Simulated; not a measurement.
NaTiSi₂O₆: molecular dynamics (part 2 of 2)

Continued. System: NaTiSi₂O₆ (P1, 40 atoms in the cell). Method: DFT PBEsol, scalar-relativistic, plane waves, PAW, no spin polarisation; cutoff 420 eV, 1×1×1 k-mesh, Fermi–Dirac smearing of 0.05 eV. The structure derives from an entry of the Crystallography Open Database. It belongs to a series of runs on one base structure; here: dynamics from the last frame of the run before.

Output, continued:
```
md step    50: t =    50.00 fs  T =  1779.5 K  F+E_penalty+E_count = -34270.00625781 eV  E_kin = 9.200934 eV  (13 SCF iters)
md step    51: t =    51.00 fs  T =  1723.6 K  F+E_penalty+E_count = -34269.91835004 eV  E_kin = 8.911625 eV  (10 SCF iters)
md step    52: t =    52.00 fs  T =  1696.8 K  F+E_penalty+E_count = -34269.82190706 eV  E_kin = 8.772915 eV  (8 SCF iters)
md step    53: t =    53.00 fs  T =  1712.7 K  F+E_penalty+E_count = -34269.73961910 eV  E_kin = 8.855341 eV  (9 SCF iters)
md step    54: t =    54.00 fs  T =  1674.0 K  F+E_penalty+E_count = -34269.66251755 eV  E_kin = 8.655351 eV  (8 SCF iters)
md step    55: t =    55.00 fs  T =  1572.8 K  F+E_penalty+E_count = -34269.58034431 eV  E_kin = 8.131754 eV  (8 SCF iters)
md step    56: t =    56.00 fs  T =  1583.5 K  F+E_penalty+E_count = -34269.50981615 eV  E_kin = 8.187099 eV  (9 SCF iters)
md step    57: t =    57.00 fs  T =  1552.5 K  F+E_penalty+E_count = -34269.40269205 eV  E_kin = 8.026821 eV  (8 SCF iters)
md step    58: t =    58.00 fs  T =  1523.5 K  F+E_penalty+E_count = -34269.26552740 eV  E_kin = 7.876980 eV  (8 SCF iters)
md step    59: t =    59.00 fs  T =  1485.8 K  F+E_penalty+E_count = -34269.12372579 eV  E_kin = 7.681927 eV  (8 SCF iters)
md step    60: t =    60.00 fs  T =  1544.4 K  F+E_penalty+E_count = -34268.98426995 eV  E_kin = 7.985342 eV  (11 SCF iters)
md step    61: t =    61.00 fs  T =  1528.3 K  F+E_penalty+E_count = -34268.86337335 eV  E_kin = 7.901712 eV  (8 SCF iters)
md step    62: t =    62.00 fs  T =  1558.4 K  F+E_penalty+E_count = -34268.79507952 eV  E_kin = 8.057629 eV  (9 SCF iters)
md step    63: t =    63.00 fs  T =  1636.1 K  F+E_penalty+E_count = -34268.79045680 eV  E_kin = 8.459196 eV  (8 SCF iters)
md step    64: t =    64.00 fs  T =  1620.2 K  F+E_penalty+E_count = -34268.84280629 eV  E_kin = 8.377163 eV  (7 SCF iters)
md step    65: t =    65.00 fs  T =  1724.7 K  F+E_penalty+E_count = -34268.93515410 eV  E_kin = 8.917190 eV  (7 SCF iters)
md step    66: t =    66.00 fs  T =  1791.6 K  F+E_penalty+E_count = -34269.02245933 eV  E_kin = 9.263373 eV  (8 SCF iters)
md step    67: t =    67.00 fs  T =  1795.3 K  F+E_penalty+E_count = -34269.05714470 eV  E_kin = 9.282180 eV  (8 SCF iters)
md step    68: t =    68.00 fs  T =  1742.3 K  F+E_penalty+E_count = -34269.02591852 eV  E_kin = 9.008241 eV  (7 SCF iters)
md step    69: t =    69.00 fs  T =  1715.4 K  F+E_penalty+E_count = -34268.95732187 eV  E_kin = 8.869092 eV  (8 SCF iters)
md step    70: t =    70.00 fs  T =  1677.9 K  F+E_penalty+E_count = -34268.86345474 eV  E_kin = 8.675610 eV  (11 SCF iters)
md step    71: t =    71.00 fs  T =  1698.1 K  F+E_penalty+E_count = -34268.75669207 eV  E_kin = 8.779664 eV  (8 SCF iters)
md step    72: t =    72.00 fs  T =  1657.3 K  F+E_penalty+E_count = -34268.64283046 eV  E_kin = 8.568826 eV  (7 SCF iters)
md step    73: t =    73.00 fs  T =  1685.9 K  F+E_penalty+E_count = -34268.52002007 eV  E_kin = 8.716884 eV  (7 SCF iters)
md step    74: t =    74.00 fs  T =  1651.7 K  F+E_penalty+E_count = -34268.41386386 eV  E_kin = 8.539982 eV  (9 SCF iters)
md step    75: t =    75.00 fs  T =  1755.1 K  F+E_penalty+E_count = -34268.33943936 eV  E_kin = 9.074409 eV  (7 SCF iters)
md step    76: t =    76.00 fs  T =  1724.1 K  F+E_penalty+E_count = -34268.27614641 eV  E_kin = 8.914108 eV  (7 SCF iters)
md step    77: t =    77.00 fs  T =  1751.1 K  F+E_penalty+E_count = -34268.24099997 eV  E_kin = 9.054075 eV  (9 SCF iters)
md step    78: t =    78.00 fs  T =  1808.3 K  F+E_penalty+E_count = -34268.25626746 eV  E_kin = 9.349574 eV  (9 SCF iters)
md step    79: t =    79.00 fs  T =  1890.4 K  F+E_penalty+E_count = -34268.32434912 eV  E_kin = 9.774353 eV  (9 SCF iters)
md step    80: t =    80.00 fs  T =  1902.0 K  F+E_penalty+E_count = -34268.42262281 eV  E_kin = 9.834277 eV  (12 SCF iters)
md step    81: t =    81.00 fs  T =  1948.8 K  F+E_penalty+E_count = -34268.52684601 eV  E_kin = 10.076278 eV  (9 SCF iters)
md step    82: t =    82.00 fs  T =  2024.2 K  F+E_penalty+E_count = -34268.60838827 eV  E_kin = 10.466123 eV  (8 SCF iters)
md step    83: t =    83.00 fs  T =  2079.9 K  F+E_penalty+E_count = -34268.67687224 eV  E_kin = 10.754056 eV  (8 SCF iters)
md step    84: t =    84.00 fs  T =  2042.3 K  F+E_penalty+E_count = -34268.74321701 eV  E_kin = 10.559558 eV  (9 SCF iters)
md step    85: t =    85.00 fs  T =  2013.6 K  F+E_penalty+E_count = -34268.79866304 eV  E_kin = 10.411171 eV  (7 SCF iters)
md step    86: t =    86.00 fs  T =  1999.6 K  F+E_penalty+E_count = -34268.86682034 eV  E_kin = 10.338617 eV  (7 SCF iters)
md step    87: t =    87.00 fs  T =  2053.6 K  F+E_penalty+E_count = -34268.98097944 eV  E_kin = 10.617883 eV  (9 SCF iters)
md step    88: t =    88.00 fs  T =  2072.7 K  F+E_penalty+E_count = -34269.10735642 eV  E_kin = 10.716598 eV  (8 SCF iters)
md step    89: t =    89.00 fs  T =  2058.7 K  F+E_penalty+E_count = -34269.21169738 eV  E_kin = 10.644128 eV  (9 SCF iters)
md step    90: t =    90.00 fs  T =  2120.1 K  F+E_penalty+E_count = -34269.28566543 eV  E_kin = 10.961876 eV  (11 SCF iters)
md step    91: t =    91.00 fs  T =  2181.8 K  F+E_penalty+E_count = -34269.33673096 eV  E_kin = 11.280845 eV  (8 SCF iters)
md step    92: t =    92.00 fs  T =  2195.0 K  F+E_penalty+E_count = -34269.36809064 eV  E_kin = 11.349219 eV  (8 SCF iters)
md step    93: t =    93.00 fs  T =  2229.8 K  F+E_penalty+E_count = -34269.37094659 eV  E_kin = 11.528716 eV  (9 SCF iters)
md step    94: t =    94.00 fs  T =  2274.7 K  F+E_penalty+E_count = -34269.34195137 eV  E_kin = 11.760915 eV  (8 SCF iters)
md step    95: t =    95.00 fs  T =  2235.8 K  F+E_penalty+E_count = -34269.30692563 eV  E_kin = 11.560019 eV  (9 SCF iters)
md step    96: t =    96.00 fs  T =  2279.2 K  F+E_penalty+E_count = -34269.30900595 eV  E_kin = 11.784449 eV  (8 SCF iters)
md step    97: t =    97.00 fs  T =  2309.8 K  F+E_penalty+E_count = -34269.34378416 eV  E_kin = 11.942685 eV  (8 SCF iters)
md step    98: t =    98.00 fs  T =  2335.2 K  F+E_penalty+E_count = -34269.39738887 eV  E_kin = 12.073889 eV  (7 SCF iters)
automatic band count: iteration 1 solves 151 bands in place of 170: the levels show a gap, and the empty bands left out lie too high to hold charge; the band table lists the bands solved (type scf.n_extra_bands for more)
preconditioner: auto → LDOS  [insulator: Δε(μ)=0.127 eV  Ē_g=12.875 eV  σ=0.050 eV  W_gap=0.56  n_scr=116 (ndim 8)  ℏωp=26.3 eV  f_vac=0.033  D(μ)=18.11/eV (n_scr^D=152)  ε∞_Penn≈5.2  β→1.0]
md step    99: t =    99.00 fs  T =  2412.7 K  F+E_penalty+E_count = -34269.48668185 eV  E_kin = 12.474602 eV  (8 SCF iters)
```

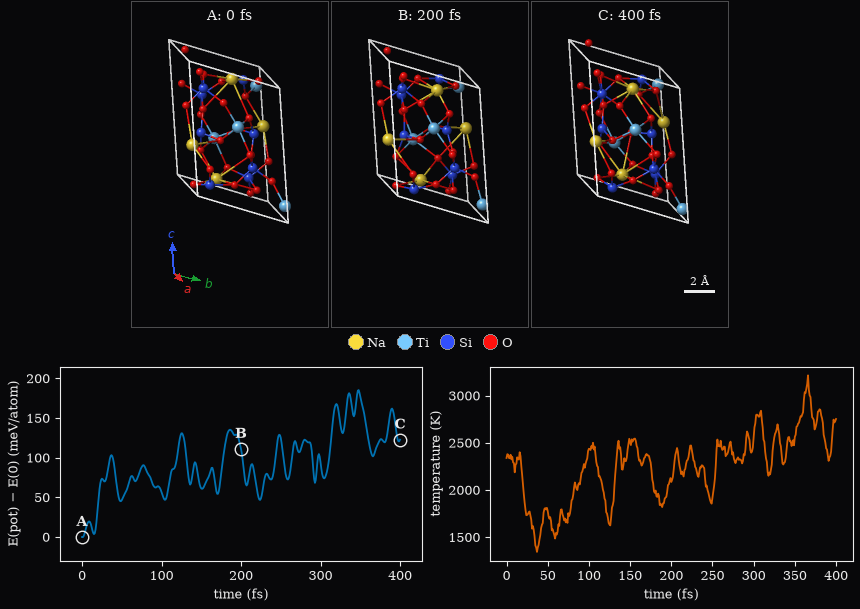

*Frames of the molecular dynamics (ball-and-stick, reduced simulation cell, seen slightly off an axis) above the curves, on which the letters mark them.*

The trajectory kept here has 401 frames over 400 fs. The temperature starts at 2340 K, ranges from 1344 to 3216 K and averages 2460 K over the second half. The potential energy ends 122.8 meV/atom above its first value. With the common drift removed, the root-mean-square displacement is 0.44 Å, and O35 has moved furthest (0.89 Å).

```
preconditioner: auto → LDOS  [insulator: Δε(μ)=0.142 eV  Ē_g=14.
[...]
  E_band       = -1777.469804
  E_kinetic    = 6181.870325
  E_local      = -18359.723024  (includes V_loc(G=0)·N_el)
  E_nonlocal   = 1851.576119
  E_hartree    = 6799.284330
  E_xc         = -2746.005832
  E_vxc        = -3329.612437  (∫ρ·V_xc dr)
  E_paw        = -12759.468390  (= ΣΔE_a)
  E_vpaw       = -1720.210819  (= ΣTr[D̂ρ^β])
  E_aug_tail   = 0.060441  (compensation charges beyond the density's cutoff)
  E_ewald      = -15236.245958
  E_core_change = 1.875707  (= ΣΔE_core)
  E_smearing   = -0.179972  (= −TS)
  E_closure    = 0.000000  (closes the sum)
  Σ components = -34266.956253   (vs F -34266.956253, Δ=0.00e0)
--- Forces (eV/Å), atoms counted from 1 ---
  atom   1  Na    -1.94555808     2.93973647     0.87040739
  atom   2  Na     0.26545194    -0.02748772     0.31131372
  atom   3  Ti     1.51210829    -1.20339613    -1.94357961
  atom   4  Ti    -1.09807654    -2.73065386     0.26912223
  atom   5  Si     4.77822437     0.39252944     2.77618857
  atom   6  Si     1.74099007    -1.36028297     1.62302909
  atom   7  Si    -1.94630614     2.36570259    -0.71842420
  atom   8  Si     3.32864242    -0.07312308    -3.37345305
  atom   9  O     -3.19004076     1.61966206    -2.37513071
  atom  10  O     -0.99089832    -0.79854795    -0.77500441
  atom  11  O      3.45858098     1.14402798     1.86927730
  atom  12  O     -4.37539279     0.41645879    -2.62924326
  atom  13  O     -0.75808822    -1.10188189    -0.32276067
  atom  14  O      0.00900145    -0.10508293    -1.76201376
  atom  15  O     -0.78474798    -1.11924898    -0.79101514
  atom  16  O      2.27158249     0.04958821     0.09671222
  atom  17  O     -3.08463650     2.52954209     2.41805928
  atom  18  O     -0.82102767    -0.62228726    -0.31556866
  atom  19  O     -0.71651558    -0.56684020     1.66060849
  atom  20  O     -0.09451052     0.62860846     1.82225736
  atom  21  Na     0.19135065    -0.34812426     1.06381571
  atom  22  Na     0.30077004     0.27660010     0.61622195
  atom  23  Ti    -1.50439011    -1.07944477    -0.64296045
  atom  24  Ti    -1.49331624     0.09696894     0.00560304
  atom  25  Si    -1.12753839     1.64532183     5.50204644
  atom  26  Si     0.44062330     3.17802691    -2.31840790
  atom  27  Si     5.90485808     1.76566562    -2.83716754
  atom  28  Si    -0.68685422    -2.07911913    -0.59575026
  atom  29  O      1.80840044    -2.88979645    -2.71763655
  atom  30  O     -0.35672598     0.51720242     1.25050475
  atom  31  O     -1.73567653    -1.58749026     0.51657154
  atom  32  O     -0.52634477     0.89485729     2.08500878
  atom  33  O      1.04562449     2.73695700    -3.08406159
  atom  34  O     -2.13911957    -1.91036323     2.20271728
  atom  35  O      0.92208778    -1.57927827    -0.70483639
  atom  36  O      0.30806594    -0.97807769    -2.65081502
  atom  37  O      2.90420125     0.16639927    -0.09782050
  atom  38  O     -1.02589346    -1.09286206     1.00095583
  atom  39  O     -0.12176834     2.85976897     1.98054191
  atom  40  O     -0.66715151    -2.97025624     0.71472356
  max |Σ_I F_I| component: 3.68e-5 eV/Å
--- MD trajectory: 400 steps, t = 0.0 → 400.0 fs ---
  final state: T = 2752.9 K   F+E_penalty+E_count = -34266.95625292 eV   E_kin = 14.233400 eV
```

Trajectory as extended XYZ (Å, eV, eV/Å), 2 of the 401 frames kept, from step=0 to step=400:
```
40
Lattice="3.3192 4.4367 5.0755 3.3192 -4.4367 5.0755 9.7070 0.0000 0.0000" Properties=species:S:1:pos:R:3:forces:R:3 step=0 time_fs=0.0 energy=-34271.86666 temperature=2340.0
Na    7.5423    2.7367    6.5407    0.6760   0.3467  -0.2847
Na    3.5627    1.8990    4.1653   -0.0140  -0.2197  -0.6343
Ti    7.8619   -0.6140    6.5632   -1.6358  -2.2342  -0.1234
Ti    7.1136    0.8809    9.2162   -1.5257  -0.0095  -1.8425
Si    2.4992    0.8901    1.4454    1.3796  -1.4365  -0.1500
Si    6.3319    0.8010    1.5061    1.1849   3.6919  -2.9367
Si    5.6231   -0.6930    3.9825   -3.1676  -0.8099   2.1908
Si   11.2584   -0.8902    3.7467    1.4522  -1.3943  -2.0406
O     4.2420   -3.5572    6.0618   -0.2486  -0.9036   0.4052
O     7.8918    1.0163    2.0182    0.6281  -1.8598  -1.2901
O     7.0923   -0.7174    4.5712    1.6075   0.0092   0.2120
O     9.6727   -0.9583    3.3597    0.3185   1.3576   0.9485
O     6.0937   -1.9825    6.7915    1.3698  -1.0247   0.4357
O     9.0547   -2.1216    6.0772   -0.0799  -1.2448   1.0391
O     4.8490   -2.0572    3.5564    1.7429  -0.6312   0.9821
O    12.0097   -2.2422    4.0736   -0.2737  -1.8760   1.5610
O     6.8232   -4.3003    5.2919   -1.2478   0.1796  -0.4211
O     5.5266    0.2104    2.6976   -1.5649  -0.1446  -0.8015
O     4.4660   -0.0028    5.0254    2.5798   2.2112   2.1145
O     2.7855   -0.4591    2.6250   -2.6187   4.0692  -1.0279
Na   12.9435   -1.2506    6.0939   -0.5865  -1.4493   0.9922
Na    8.2052   -2.7813    3.7749    0.5364   0.4367   1.0302
Ti    9.2363   -0.6556    1.4020   -0.5997   1.4503   0.6459
Ti    8.4695    0.7344    4.0069   -0.5560   0.6077  -0.7081
Si   10.7058    0.8477    6.2461   -3.5559  -1.4809   1.7211
Si    4.9280    1.0558    6.5857    1.1011  -4.9713   1.0891
Si   13.8495   -0.8178    9.2204   -2.3270  -1.1353  -1.2543
Si    9.9239   -0.8682    8.9889   -1.4599  -0.0492  -0.4684
O     8.9111    0.8599    6.0917    3.8047   0.3071  -0.4164
O     6.5652    0.9341    7.0083   -2.5227  -1.1762  -0.4979
O    12.0654    3.8211    4.5263    0.8799  -0.3568   0.7548
O     8.2254   -0.8051    8.7026    1.4366   1.4660  -0.8036
O    11.2798    2.2279    6.6990    0.0679   0.8111  -0.2792
O     4.2061    2.4135    6.3820    0.2577   0.4070  -0.9273
O     9.9228    2.0384    3.9971    0.7018   1.7458  -0.3442
O     6.7904    1.9567    4.0705    1.6232   1.5841   1.4042
O    11.4226    0.1055    4.9874    0.1037   1.2362   2.3445
O    13.7855    0.0322    7.8145    0.0685   1.4505  -2.1555
O     9.4101    4.2433    5.2203    1.5013   0.6076   0.7517
O    10.8741   -0.1708    7.7690   -1.0379   0.4320  -1.2145
40
Lattice="3.3192 4.4367 5.0755 3.3192 -4.4367 5.0755 9.7070 0.0000 0.0000" Properties=species:S:1:pos:R:3:forces:R:3 step=400 time_fs=400.0 energy=-34266.95625 temperature=2752.9
Na    7.6063    2.4565    5.7557   -1.9456   2.9397   0.8704
Na    3.3683    1.7069    2.8739    0.2655  -0.0275   0.3113
Ti    7.1546   -0.6935    5.7486    1.5121  -1.2034  -1.9436
Ti    6.3955    1.0381    8.3610   -1.0981  -2.7307   0.2691
Si    2.1904    0.6761    0.0725    4.7782   0.3925   2.7762
Si    5.9906    0.8853    0.7876    1.7410  -1.3603   1.6230
Si    5.3438   -0.8954    3.2997   -1.9463   2.3657  -0.7184
Si   10.9034   -0.8126    2.9420    3.3286  -0.0731  -3.3735
O     3.9702   -3.9508    5.1975   -3.1900   1.6197  -2.3751
O     7.6281    0.8201    1.2528   -0.9909  -0.7985  -0.7750
O     6.8442   -1.1301    3.5249    3.4586   1.1440   1.8693
O     9.3913   -0.5808    2.7496   -4.3754   0.4165  -2.6292
O     6.0559   -2.3039    5.8095   -0.7581  -1.1019  -0.3228
O     8.7965   -2.0525    6.0021    0.0090  -0.1051  -1.7620
O     4.5421   -2.2340    3.3613   -0.7847  -1.1192  -0.7910
O    11.0061   -2.2956    3.5472    2.2716   0.0496   0.0967
O     6.7297   -4.2566    4.0005   -3.0846   2.5295   2.4181
O     5.2202    0.0555    1.9734   -0.8210  -0.6223  -0.3156
O     4.4907    0.0869    4.2980   -0.7165  -0.5668   1.6606
O     2.2634   -0.5006    1.5427   -0.0945   0.6286   1.8223
Na   11.9691   -1.5304    5.4792    0.1914  -0.3481   1.0638
Na    8.1542   -2.7933    2.9104    0.3008   0.2766   0.6162
Ti    9.0289   -0.8116    0.5763   -1.5044  -1.0794  -0.6430
Ti    7.8834    0.8281    3.3023   -1.4933   0.0970   0.0056
Si   10.2510    0.9140    5.2247   -1.1275   1.6453   5.5020
Si    4.4386    0.8071    5.7861    0.4406   3.1780  -2.3184
Si   13.0035   -0.7895    8.4402    5.9049   1.7657  -2.8372
Si    9.6092   -0.7502    7.8059   -0.6869  -2.0791  -0.5958
O     8.6032    0.9543    5.2516    1.8084  -2.8898  -2.7176
O     6.0115    0.7197    6.2885   -0.3567   0.5172   1.2505
O    11.5452    3.9543    3.7480   -1.7357  -1.5875   0.5166
O     8.0018   -0.4442    7.4562   -0.5263   0.8949   2.0850
O    10.8647    2.1561    6.0793    1.0456   2.7370  -3.0841
O     4.1342    2.3891    5.1258   -2.1391  -1.9104   2.2027
O     8.8475    2.4783    2.8108    0.9221  -1.5793  -0.7048
O     6.5396    2.2862    3.7024    0.3081  -0.9781  -2.6508
O    11.0507    0.4442    3.9685    2.9042   0.1664  -0.0978
O    13.2190    0.2447    6.9633   -1.0259  -1.0929   1.0010
O     8.9941    4.1689    4.6531   -0.1218   2.8598   1.9805
O    10.5465   -0.0180    6.5952   -0.6672  -2.9703   0.7147
```

The PBEsol dynamics run behind this (40 atoms in its input) needed 15 min (wall time) on 2 threads of Intel Xeon Platinum 8488C (Sapphire Rapids), with a peak memory of 0.7 GiB. Command: `dft run input.yaml --threads 2 --pin off --max-ram 5120MiB --backend cpu --events-out ev --progress --plain --runs-dir out`. The host was shared, and the program was a development build.
